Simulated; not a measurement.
System: Sc3InB.

Space group Pm-3m; the calculation finds a residual pressure of about 8 GPa at this fixed cell.

Input file:

```
crystal:
  lattice:
    - [4.56, 0.0, 0.0]
    - [0.0, 4.56, 0.0]
    - [0.0, 0.0, 4.56]
  atoms:
    - { symbol: Sc, position: [0.0, 0.5, 0.5] }
    - { symbol: Sc, position: [0.5, 0.0, 0.5] }
    - { symbol: Sc, position: [0.5, 0.5, 0.0] }
    - { symbol: In, position: [0.0, 0.0, 0.0] }
    - { symbol: B, position: [0.5, 0.5, 0.5] }
basis:
  ecutwfc: 420
  fft_grid_basis: typed
kpoints:
  mp_grid: { grid: [8, 8, 8] }
hamiltonian:
  xc: pbe
  pseudopotentials: { kind: paw }
scf:
  occupations: { method: gaussian, width: 0.05 }
output:
  forces: true
  stress: true
  eigenvalues: true
  bader: true
  write_density: true
  volumetric_format: npy
  elf: true
```

Launched as:

```sh
dft run input.yaml --threads 2 --pin off --max-ram 4096MiB --backend cpu --events-out ev --progress --plain --runs-dir out
```

The picture shows the conventional cell (a = 4.56 Å, b = 4.56 Å, c = 4.56 Å, α = 90.00°, β = 90.00°, γ = 90.00°).

Computed with DFT PBE, scalar-relativistic, plane waves, PAW.

**What will a map of ρ − Σ ρ(atoms) show?**

B–Sc (2.28 Å): Δρ is +0.07 e/Å³ at the midpoint (close to a masked core, so read it with care). Sc–Sc (3.22 Å): Δρ is about zero at the midpoint. In–Sc (3.22 Å): Δρ is +0.013 e/Å³ at the midpoint. Over the whole cell, outside the masked cores, the largest gain lies at the edge of the masked core of B, and the largest loss lies at the edge of the masked core of Sc. The rearranged charge, half the integral of |Δρ|, is about 0.22 e an atom. Bader charges: Sc +1.39, In −1.86 and B −2.29 e. Among metals such charges hang on how the charge between the atoms is shared out.

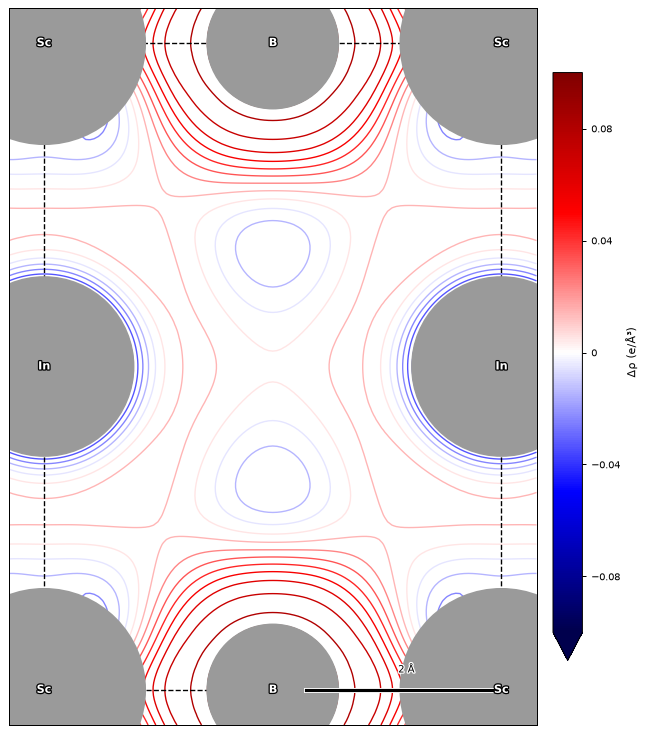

Computed deformation density: a map on the (101) plane of the conventional cell, with grey discs over the atomic cores.

Cores are masked to 1.0 Å (Sc), 0.9 Å (In) and 0.7 Å (B).

In a PAW calculation such maps are meaningful between the atoms, not at the nuclei.

Run time: 31 s on 2 threads of Arm Neoverse N1, on a shared host, peak memory 0.42 GiB.
